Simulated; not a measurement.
# Zn₁₂H₄O₁₇: geometry relaxation (part 6 of 6)

Zn₁₂H₄O₁₇ (slab, 33 atoms in the cell); DFT PBE+D3(BJ), scalar-relativistic, plane waves, PAW, no spin polarisation; cutoff 420 eV, 3×3×1 k-mesh, Gaussian smearing of 0.05 eV. The structure derives from an entry of the Crystallography Open Database. The input holds or restrains some coordinates. It belongs to a series of runs on one base structure; here: 1 O3 a cell, upright, over a bridge H-H site.

**Trajectory as extended XYZ, continued**
```
33
Lattice="6.5095 0.0000 0.0000 0.0000 5.2564 0.0000 0.0000 0.0000 29.0356" Properties=species:S:1:pos:R:3:forces:R:3 step=24 energy=-49536.86375
Zn    3.2547    5.2479    8.0000   -0.0011  -1.3475   1.1439
Zn    0.0000    5.2479    8.0000    0.0007  -1.3489   1.1432
O     3.2547    3.2564    8.0000    0.0013   0.7235   0.0742
O     0.0000    3.2564    8.0000   -0.0012   0.7252   0.0698
Zn    4.8821    2.6197    8.9396    0.0018   0.7056  -0.6492
Zn    1.6274    2.6197    8.9396   -0.0026   0.7075  -0.6430
O     4.8821    0.6282    8.9396    0.0002   0.0654  -0.9663
O     1.6274    0.6282    8.9396    0.0021   0.0660  -0.9691
Zn    4.8821    5.2479   10.8187    0.0028  -0.2248   0.2823
Zn    1.6274    5.2479   10.8187   -0.0008  -0.2424   0.3344
O     4.8821    3.2564   10.8187    0.0416   0.0392   0.1962
O     1.6274    3.2564   10.8187   -0.0520   0.0324   0.1797
Zn    0.0000    2.6197   11.7583    0.0126   0.1368   0.1751
Zn    3.2547    2.6197   11.7583   -0.0208   0.0853   0.0228
O     0.0000    0.6282   11.7583    0.0512  -0.0484  -0.1187
O     3.2547    0.6282   11.7583   -0.0295  -0.0296  -0.2895
Zn   -0.0577    5.2447   13.6532   -0.0182   0.0129  -0.0105
Zn    3.3292    5.2333   13.6254    0.0231   0.0042  -0.0194
O    -0.0037    3.2563   13.6615   -0.0001  -0.0109   0.0035
O     3.2405    3.2574   13.6118    0.0056  -0.0144  -0.0052
Zn    1.6246    2.7041   14.6715    0.0260   0.0283   0.0188
Zn    4.8680    2.5949   14.6159   -0.0203  -0.0157   0.0236
O     1.6447    0.6841   14.5426   -0.0319   0.0216   0.0240
O     4.8820    0.6646   14.5821    0.0074   0.0069   0.0180
O     1.9742    3.8656   16.1907    0.0115  -0.0159  -0.0807
O     4.5930    3.8236   16.2270   -0.0008  -0.0162  -0.0184
H     1.3553    3.8243   16.9374   -0.0438   0.0078   0.0834
H     3.5847    3.8293   16.3889    0.0242  -0.0157   0.0057
H     1.6879    0.1167   15.3770    0.0065  -0.0189   0.0112
H     4.7670   -0.5344   15.8041   -0.0045   0.0109  -0.0001
O     0.1607   -0.4542   18.6365   -0.0182   0.0195  -0.0006
O    -0.2733    0.6987   18.2827    0.0621  -0.0480  -0.2207
O    -0.0836    1.0441   17.0542   -0.0361  -0.0001   0.1826
33
Lattice="6.5095 0.0000 0.0000 0.0000 5.2564 0.0000 0.0000 0.0000 29.0356" Properties=species:S:1:pos:R:3:forces:R:3 step=26 energy=-49536.87248
Zn    3.2547    5.2479    8.0000   -0.0013  -1.3451   1.1454
Zn    0.0000    5.2479    8.0000    0.0010  -1.3464   1.1447
O     3.2547    3.2564    8.0000    0.0015   0.7228   0.0717
O     0.0000    3.2564    8.0000   -0.0015   0.7246   0.0671
Zn    4.8821    2.6197    8.9396    0.0019   0.7055  -0.6412
Zn    1.6274    2.6197    8.9396   -0.0027   0.7076  -0.6339
O     4.8821    0.6282    8.9396   -0.0002   0.0658  -0.9715
O     1.6274    0.6282    8.9396    0.0018   0.0664  -0.9754
Zn    4.8821    5.2479   10.8187    0.0015  -0.2253   0.2935
Zn    1.6274    5.2479   10.8187   -0.0007  -0.2429   0.3428
O     4.8821    3.2564   10.8187    0.0413   0.0384   0.1835
O     1.6274    3.2564   10.8187   -0.0547   0.0322   0.1642
Zn    0.0000    2.6197   11.7583    0.0163   0.1370   0.1848
Zn    3.2547    2.6197   11.7583   -0.0239   0.0854   0.0245
O     0.0000    0.6282   11.7583    0.0510  -0.0553  -0.1153
O     3.2547    0.6282   11.7583   -0.0352  -0.0363  -0.2793
Zn   -0.0613    5.2439   13.6541   -0.0074  -0.0060  -0.0109
Zn    3.3228    5.2346   13.6280    0.0163  -0.0110  -0.0118
O    -0.0053    3.2530   13.6614    0.0005   0.0046  -0.0019
O     3.2368    3.2557   13.6104    0.0050   0.0029  -0.0055
Zn    1.6224    2.7039   14.6766    0.0169   0.0098   0.0005
Zn    4.8634    2.5911   14.6120   -0.0041  -0.0181   0.0123
O     1.6366    0.6816   14.5521   -0.0185   0.0264   0.0116
O     4.8794    0.6615   14.5845   -0.0020   0.0011   0.0206
O     1.9810    3.8533   16.1937    0.0260   0.0074  -0.0583
O     4.6005    3.8199   16.2200   -0.0184  -0.0442  -0.0033
H     1.3668    3.8202   16.9473   -0.0250  -0.0006   0.0588
H     3.5930    3.8181   16.3888    0.0043  -0.0104   0.0052
H     1.6828    0.1160   15.3871    0.0164  -0.0293  -0.0005
H     4.7627   -0.5377   15.7923    0.0079   0.0366  -0.0139
O     0.1591   -0.7729   18.5529   -0.0970   0.1475  -0.0212
O    -0.3415    0.3912   18.3323    0.2014  -0.0248  -0.3182
O    -0.0807    0.9392   17.1917   -0.1150  -0.1296   0.3276
33
Lattice="6.5095 0.0000 0.0000 0.0000 5.2564 0.0000 0.0000 0.0000 29.0356" Properties=species:S:1:pos:R:3:forces:R:3 step=27 energy=-49536.87001 accepted=F
Zn    3.2547    5.2479    8.0000   -0.0013  -1.3459   1.1448
Zn    0.0000    5.2479    8.0000    0.0010  -1.3472   1.1442
O     3.2547    3.2564    8.0000    0.0014   0.7228   0.0719
O     0.0000    3.2564    8.0000   -0.0014   0.7245   0.0676
Zn    4.8821    2.6197    8.9396    0.0018   0.7058  -0.6434
Zn    1.6274    2.6197    8.9396   -0.0025   0.7078  -0.6365
O     4.8821    0.6282    8.9396   -0.0003   0.0659  -0.9696
O     1.6274    0.6282    8.9396    0.0018   0.0666  -0.9735
Zn    4.8821    5.2479   10.8187    0.0025  -0.2256   0.2891
Zn    1.6274    5.2479   10.8187   -0.0015  -0.2429   0.3394
O     4.8821    3.2564   10.8187    0.0414   0.0384   0.1856
O     1.6274    3.2564   10.8187   -0.0527   0.0323   0.1674
Zn    0.0000    2.6197   11.7583    0.0178   0.1349   0.1847
Zn    3.2547    2.6197   11.7583   -0.0244   0.0792   0.0078
O     0.0000    0.6282   11.7583    0.0489  -0.0641  -0.1054
O     3.2547    0.6282   11.7583   -0.0363  -0.0433  -0.2707
Zn   -0.0621    5.2400   13.6534    0.0052  -0.0094  -0.0015
Zn    3.3229    5.2314   13.6272    0.0065  -0.0030  -0.0072
O    -0.0042    3.2484   13.6621    0.0031   0.0075   0.0025
O     3.2392    3.2519   13.6098   -0.0009   0.0105   0.0105
Zn    1.6256    2.7017   14.6782   -0.0120  -0.0192  -0.0257
Zn    4.8637    2.5821   14.6121    0.0161  -0.0094  -0.0085
O     1.6347    0.6779   14.5558   -0.0026   0.0217   0.0051
O     4.8795    0.6542   14.5878   -0.0234   0.0000   0.0044
O     1.9861    3.8483   16.1921    0.0740   0.0488  -0.0265
O     4.6050    3.8107   16.2151   -0.0205  -0.0625   0.0127
H     1.3745    3.8174   16.9483   -0.0819  -0.0340   0.0462
H     3.5988    3.8026   16.3888   -0.0192   0.0171   0.0009
H     1.6859    0.1083   15.3885    0.0101  -0.0232  -0.0117
H     4.7605   -0.5458   15.7866    0.0280   0.0528  -0.0059
O     0.1029   -0.9118   18.4821   -0.1227   0.4199   0.0267
O    -0.3200    0.3079   18.3733    0.2108  -0.2794  -0.4157
O    -0.1252    0.8956   17.2407   -0.0623  -0.1500   0.3828
33
Lattice="6.5095 0.0000 0.0000 0.0000 5.2564 0.0000 0.0000 0.0000 29.0356" Properties=species:S:1:pos:R:3:forces:R:3 step=28 energy=-49536.87581
Zn    3.2547    5.2479    8.0000   -0.0011  -1.3469   1.1443
Zn    0.0000    5.2479    8.0000    0.0007  -1.3483   1.1436
O     3.2547    3.2564    8.0000    0.0013   0.7233   0.0732
O     0.0000    3.2564    8.0000   -0.0011   0.7251   0.0686
Zn    4.8821    2.6197    8.9396    0.0021   0.7061  -0.6460
Zn    1.6274    2.6197    8.9396   -0.0027   0.7080  -0.6399
O     4.8821    0.6282    8.9396   -0.0003   0.0656  -0.9677
O     1.6274    0.6282    8.9396    0.0020   0.0663  -0.9704
Zn    4.8821    5.2479   10.8187    0.0037  -0.2267   0.2821
Zn    1.6274    5.2479   10.8187   -0.0018  -0.2432   0.3367
O     4.8821    3.2564   10.8187    0.0447   0.0389   0.1880
O     1.6274    3.2564   10.8187   -0.0524   0.0326   0.1731
Zn    0.0000    2.6197   11.7583    0.0168   0.1353   0.1839
Zn    3.2547    2.6197   11.7583   -0.0236   0.0791   0.0008
O     0.0000    0.6282   11.7583    0.0444  -0.0643  -0.1016
O     3.2547    0.6282   11.7583   -0.0299  -0.0414  -0.2739
Zn   -0.0613    5.2388   13.6529    0.0070   0.0021   0.0046
Zn    3.3283    5.2304   13.6252   -0.0037   0.0093   0.0034
O    -0.0029    3.2481   13.6633   -0.0008  -0.0023   0.0044
O     3.2447    3.2522   13.6093   -0.0085   0.0000   0.0016
Zn    1.6307    2.7048   14.6745   -0.0207  -0.0392  -0.0394
Zn    4.8662    2.5769   14.6139    0.0117  -0.0048  -0.0046
O     1.6367    0.6819   14.5517    0.0098   0.0054  -0.0125
O     4.8816    0.6476   14.5952   -0.0118   0.0273  -0.0071
O     1.9861    3.8603   16.1858   -0.0372   0.0021   0.0609
O     4.5903    3.8010   16.2172    0.0416  -0.0045   0.0237
H     1.3768    3.8190   16.9457    0.0009   0.0011  -0.0215
H     3.5812    3.8016   16.3838    0.0041   0.0103  -0.0092
H     1.6908    0.1070   15.3809   -0.0011  -0.0039   0.0101
H     4.7573   -0.5533   15.7955    0.0044  -0.0001  -0.0082
O     0.1497   -0.8483   18.5197    0.0718  -0.0865  -0.0564
O    -0.3172    0.3352   18.3605   -0.1198   0.1178   0.1180
O    -0.1157    0.9132   17.2364    0.0496  -0.0434  -0.0627
33
Lattice="6.5095 0.0000 0.0000 0.0000 5.2564 0.0000 0.0000 0.0000 29.0356" Properties=species:S:1:pos:R:3:forces:R:3 step=29 energy=-49536.87708
Zn    3.2547    5.2479    8.0000   -0.0012  -1.3463   1.1447
Zn    0.0000    5.2479    8.0000    0.0009  -1.3477   1.1440
O     3.2547    3.2564    8.0000    0.0014   0.7232   0.0726
O     0.0000    3.2564    8.0000   -0.0013   0.7250   0.0680
Zn    4.8821    2.6197    8.9396    0.0020   0.7060  -0.6440
Zn    1.6274    2.6197    8.9396   -0.0026   0.7080  -0.6375
O     4.8821    0.6282    8.9396   -0.0003   0.0657  -0.9691
O     1.6274    0.6282    8.9396    0.0019   0.0663  -0.9723
Zn    4.8821    5.2479   10.8187    0.0030  -0.2264   0.2858
Zn    1.6274    5.2479   10.8187   -0.0014  -0.2432   0.3385
O     4.8821    3.2564   10.8187    0.0439   0.0388   0.1854
O     1.6274    3.2564   10.8187   -0.0529   0.0326   0.1691
Zn    0.0000    2.6197   11.7583    0.0169   0.1344   0.1816
Zn    3.2547    2.6197   11.7583   -0.0236   0.0800   0.0058
O     0.0000    0.6282   11.7583    0.0464  -0.0643  -0.1042
O     3.2547    0.6282   11.7583   -0.0320  -0.0421  -0.2744
Zn   -0.0612    5.2392   13.6531    0.0032  -0.0023  -0.0008
Zn    3.3264    5.2309   13.6259    0.0031   0.0004  -0.0006
O    -0.0032    3.2482   13.6624    0.0002   0.0029   0.0043
O     3.2426    3.2521   13.6095   -0.0036   0.0030   0.0058
Zn    1.6284    2.7025   14.6752   -0.0071  -0.0188  -0.0224
Zn    4.8661    2.5791   14.6132    0.0055  -0.0034  -0.0061
O     1.6363    0.6798   14.5528    0.0035   0.0019   0.0070
O     4.8811    0.6506   14.5922   -0.0089   0.0079   0.0016
O     1.9849    3.8549   16.1889   -0.0110   0.0098   0.0288
O     4.5979    3.8051   16.2168    0.0004  -0.0064   0.0119
H     1.3740    3.8165   16.9475    0.0004  -0.0026  -0.0105
H     3.5895    3.8035   16.3861    0.0124   0.0081  -0.0088
H     1.6894    0.1064   15.3835    0.0017  -0.0071  -0.0020
H     4.7615   -0.5498   15.7916    0.0003   0.0007  -0.0026
O     0.1466   -0.8765   18.5226   -0.0086   0.0408  -0.0244
O    -0.3386    0.3037   18.3658    0.0152   0.0025  -0.0313
O    -0.1167    0.8929   17.2486   -0.0075  -0.0477   0.0556
33
Lattice="6.5095 0.0000 0.0000 0.0000 5.2564 0.0000 0.0000 0.0000 29.0356" Properties=species:S:1:pos:R:3:forces:R:3 step=31 energy=-49536.87739
Zn    3.2547    5.2479    8.0000   -0.0012  -1.3463   1.1447
Zn    0.0000    5.2479    8.0000    0.0009  -1.3477   1.1439
O     3.2547    3.2564    8.0000    0.0014   0.7232   0.0727
O     0.0000    3.2564    8.0000   -0.0013   0.7249   0.0681
Zn    4.8821    2.6197    8.9396    0.0020   0.7060  -0.6445
Zn    1.6274    2.6197    8.9396   -0.0026   0.7080  -0.6379
O     4.8821    0.6282    8.9396   -0.0003   0.0657  -0.9688
O     1.6274    0.6282    8.9396    0.0019   0.0664  -0.9721
Zn    4.8821    5.2479   10.8187    0.0032  -0.2262   0.2851
Zn    1.6274    5.2479   10.8187   -0.0013  -0.2431   0.3382
O     4.8821    3.2564   10.8187    0.0436   0.0389   0.1861
O     1.6274    3.2564   10.8187   -0.0527   0.0325   0.1695
Zn    0.0000    2.6197   11.7583    0.0169   0.1335   0.1795
Zn    3.2547    2.6197   11.7583   -0.0239   0.0796   0.0053
O     0.0000    0.6282   11.7583    0.0464  -0.0671  -0.1002
O     3.2547    0.6282   11.7583   -0.0315  -0.0446  -0.2718
Zn   -0.0604    5.2380   13.6532   -0.0002  -0.0026   0.0013
Zn    3.3276    5.2298   13.6257   -0.0010  -0.0003  -0.0008
O    -0.0032    3.2468   13.6625    0.0001   0.0030   0.0012
O     3.2424    3.2509   13.6099   -0.0033   0.0019   0.0032
Zn    1.6280    2.6985   14.6743   -0.0035  -0.0096  -0.0109
Zn    4.8661    2.5769   14.6122    0.0049  -0.0019  -0.0049
O     1.6366    0.6767   14.5542    0.0065  -0.0032   0.0027
O     4.8814    0.6488   14.5935   -0.0042   0.0027  -0.0042
O     1.9831    3.8521   16.1887    0.0104   0.0118   0.0023
O     4.5984    3.8019   16.2164   -0.0118   0.0014   0.0056
H     1.3735    3.8135   16.9480   -0.0114  -0.0038   0.0005
H     3.5895    3.8010   16.3834    0.0160   0.0062  -0.0009
H     1.6915    0.0999   15.3832   -0.0041  -0.0029   0.0024
H     4.7628   -0.5528   15.7915   -0.0002  -0.0024   0.0011
O     0.1508   -0.9062   18.5195   -0.0136   0.0411  -0.0113
O    -0.3439    0.2729   18.3806    0.0162  -0.0159  -0.0178
O    -0.1329    0.8768   17.2706   -0.0024  -0.0291   0.0325
33
Lattice="6.5095 0.0000 0.0000 0.0000 5.2564 0.0000 0.0000 0.0000 29.0356" Properties=species:S:1:pos:R:3:forces:R:3 step=32 energy=-49536.87751
Zn    3.2547    5.2479    8.0000   -0.0012  -1.3464   1.1446
Zn    0.0000    5.2479    8.0000    0.0009  -1.3478   1.1439
O     3.2547    3.2564    8.0000    0.0014   0.7232   0.0728
O     0.0000    3.2564    8.0000   -0.0013   0.7250   0.0683
Zn    4.8821    2.6197    8.9396    0.0020   0.7060  -0.6449
Zn    1.6274    2.6197    8.9396   -0.0026   0.7079  -0.6383
O     4.8821    0.6282    8.9396   -0.0003   0.0657  -0.9685
O     1.6274    0.6282    8.9396    0.0019   0.0663  -0.9719
Zn    4.8821    5.2479   10.8187    0.0032  -0.2260   0.2847
Zn    1.6274    5.2479   10.8187   -0.0013  -0.2429   0.3376
O     4.8821    3.2564   10.8187    0.0435   0.0389   0.1867
O     1.6274    3.2564   10.8187   -0.0526   0.0325   0.1702
Zn    0.0000    2.6197   11.7583    0.0165   0.1325   0.1765
Zn    3.2547    2.6197   11.7583   -0.0233   0.0792   0.0044
O     0.0000    0.6282   11.7583    0.0467  -0.0672  -0.0998
O     3.2547    0.6282   11.7583   -0.0327  -0.0444  -0.2729
Zn   -0.0607    5.2377   13.6531   -0.0001   0.0008   0.0002
Zn    3.3272    5.2296   13.6254    0.0000   0.0006   0.0028
O    -0.0030    3.2468   13.6623   -0.0019   0.0017   0.0030
O     3.2423    3.2508   13.6100    0.0003  -0.0007   0.0065
Zn    1.6280    2.6973   14.6734    0.0026  -0.0011   0.0017
Zn    4.8668    2.5773   14.6124   -0.0022  -0.0013  -0.0057
O     1.6365    0.6753   14.5548    0.0000   0.0037   0.0050
O     4.8810    0.6494   14.5928   -0.0009  -0.0024  -0.0013
O     1.9819    3.8518   16.1891    0.0103   0.0075  -0.0064
O     4.6004    3.8030   16.2174   -0.0182   0.0045   0.0005
H     1.3699    3.8125   16.9466   -0.0065  -0.0059   0.0024
H     3.5920    3.8034   16.3855    0.0155  -0.0008  -0.0049
H     1.6901    0.0987   15.3841    0.0021  -0.0061  -0.0020
H     4.7652   -0.5521   15.7915   -0.0031  -0.0027   0.0037
O     0.1548   -0.9202   18.5260   -0.0067   0.0204  -0.0047
O    -0.3416    0.2583   18.3917    0.0063  -0.0120  -0.0084
O    -0.1422    0.8606   17.2794    0.0015  -0.0084   0.0147
```

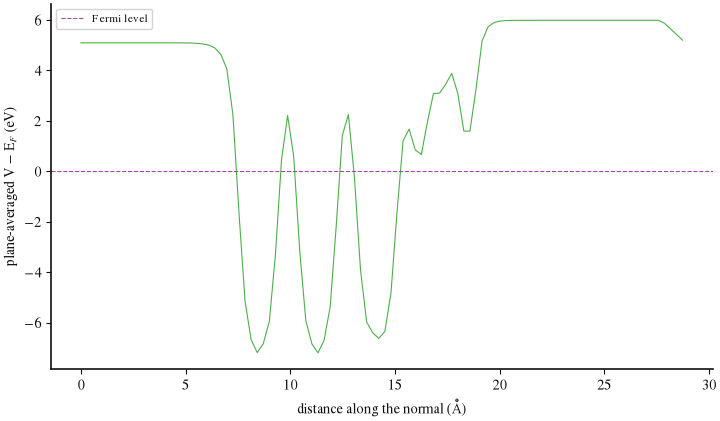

Fig. 1: Plane average of the electrostatic potential energy of an electron across the cell, from the Fermi level. The vacuum level lies 5.99 eV above the Fermi level on the upper side and 5.10 eV on the lower.

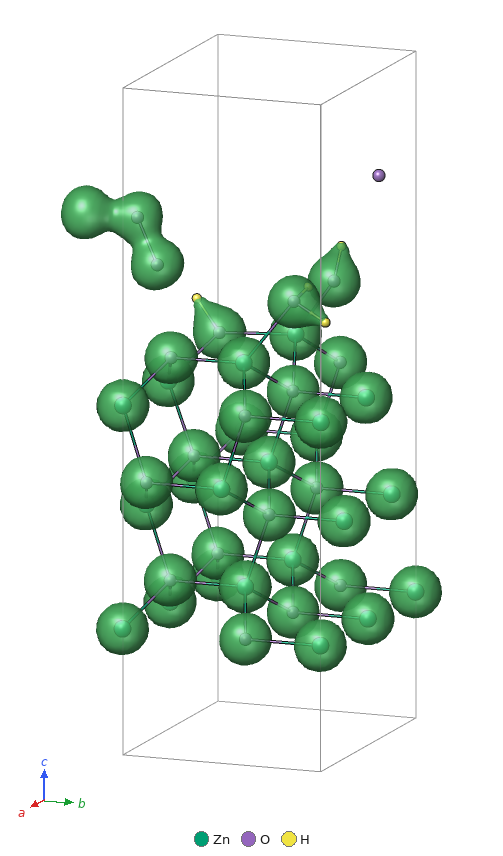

Fig. 2: Isosurface of the valence charge density (pseudo) at 1.5 e/Å³ (green), seen slightly off an axis. Sticks mark near contacts. At this value the density breaks into separate islands; it holds about 65 % of the electrons treated as valence. It is pinched off along the Zn–O (1.93 Å) contacts. On the grid the lowest density along these lines, outside the cores, is 2.2 e/Å³ (O–H, 0.97 Å), 3 e/Å³ (O–O, 1.28 Å), 0.66 e/Å³ (Zn–O, 1.93 Å) and 1.8 e/Å³ (O–H, 1.02 Å). The plotted fields are those of the smooth pseudo-waves, so they aren't physical inside the PAW spheres.

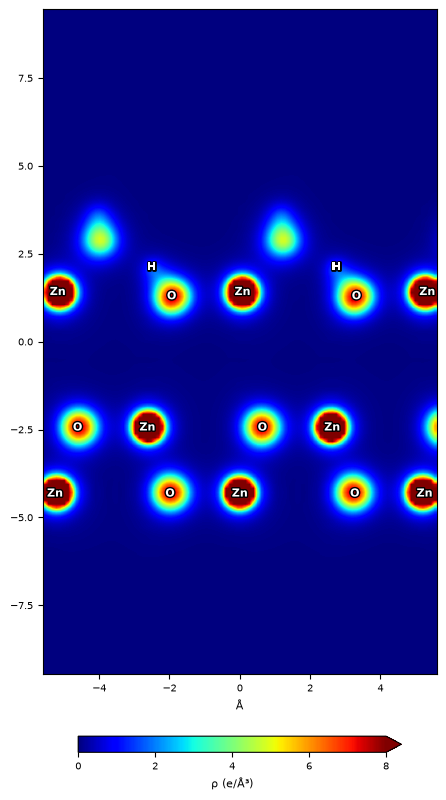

Fig. 3: Valence pseudo-density on the (100) plane of the calculation cell, a cut from vacuum to vacuum. O–H (1.01 Å): ρ is about 3.5 e/Å³ halfway. Zn–O (1.98 Å): ρ is about 0.59 e/Å³ halfway. Zn–O (2.03 Å): the density is about 0.54 e/Å³ at the midpoint. The density dies away to nearly zero in the vacuum.

**Key numbers**

| quantity | value |
| --- | --- |
| outcome | converged under the restraints of the input |
| electrons treated | 250 |
| free energy | −49536.8775 eV |
| vacuum level above the Fermi level, top face | 5.99 eV |
| vacuum level above the Fermi level, bottom face | 5.10 eV |
| Fermi energy | −1.360 eV |
| gap on the k-point mesh | 0.07 eV |
| final volume | 993.50 Å³ |
| work function (upper face) | 5.99 eV |
| largest force (length of the vector) at the end, held atoms and coordinates included | 1.768 eV/Å |
| wall time | 5.8 min (CPU time 44 min) |
| peak memory | 3.5 GiB |

**Remarks**

The program warns: the exchange-correlation potential is rough where the density is thin.

Hardware: 8 threads of Intel Xeon 6975P-C (Granite Rapids). The host was shared, and the program was a development build.
